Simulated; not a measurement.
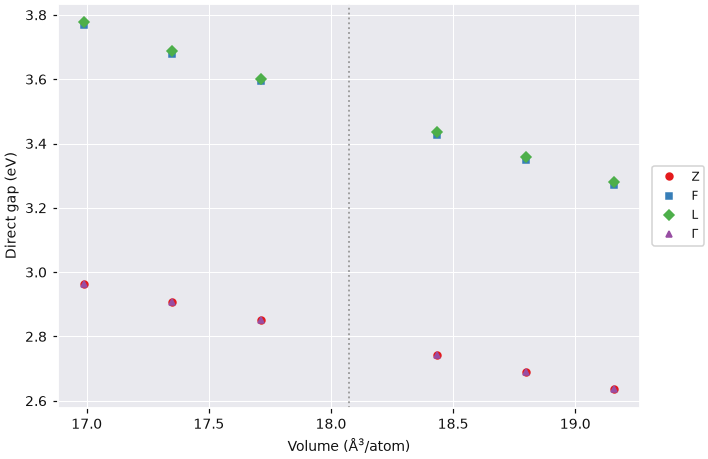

Direct gap at each named k point. In reduced coordinates of the cell that was run, Z is (0.5, 0.5, 0.5), F is (0.5, 0.5, 0) and L is (0.5, 0, 0). One run is left out (dotted line).

System: TiO₂, space group R-3m, 3 atoms in the primitive cell. The cell is scaled at fixed shape and fractional positions. At 18.07 Å³/atom, a = 2.995 Å, c = 20.945 Å (hexagonal axes). Method: LDA, all-electron LAPW, no spin polarisation, no spin-orbit coupling, 10×10×10 k mesh, Fermi-Dirac smearing of 0.05 eV.

```
       volume  Z (eV)  F (eV)  L (eV)  Γ (eV)  pressure (GPa)
16.99 Å³/atom    2.96    3.77    3.78    2.96             0.6
17.35 Å³/atom    2.91    3.68    3.69    2.91            −2.4
17.71 Å³/atom    2.85    3.59    3.60    2.85            −5.1
18.44 Å³/atom    2.74    3.43    3.44    2.74            −9.6
18.80 Å³/atom    2.69    3.35    3.36    2.69           −11.5
19.16 Å³/atom    2.64    3.27    3.28    2.64           −13.2
```

Question: Estimate the values at 18.07 Å³/atom.

Answer: Fits through the other points against the logarithm of the volume give 2.79 eV at Z, 3.51 eV at F, 3.52 eV at L and 2.79 eV at Γ (straight lines). The run itself gives 2.79, 3.51, 3.52 and 2.79 eV, within 0.01 eV of the estimates.

Question: What are the deformation potentials dE/d ln V?

Answer: Straight lines against ln V have slopes of −2.7 eV at Z, −4.1 eV at F, −4.1 eV at L and −2.7 eV at Γ.

The smallest gap over all k points computed is 2.81, 2.75, 2.68, 2.62, 2.56, 2.50 and 2.44 eV in turn; it lies up to 0.19 eV under the lowest value plotted. LDA, GGA and most meta-GGA functionals understate gaps. The usual form of TiO2 is rutile or anatase.

Wall time of the runs with 3 atoms in the input: LDA single point (6 runs), 64 to 84 s each; LDA band structure, 84 s. They ran on 2 threads of Intel Xeon at 2.5 GHz (Skylake/Cascade Lake). Launch command: `dft run input.yaml --threads 2 --pin off --max-ram 6144MiB --backend cpu --events-out ev --progress --plain --runs-dir out`. The times give a sense of scale, and aren't a controlled comparison. The hosts were shared with other jobs. The program was a development build.
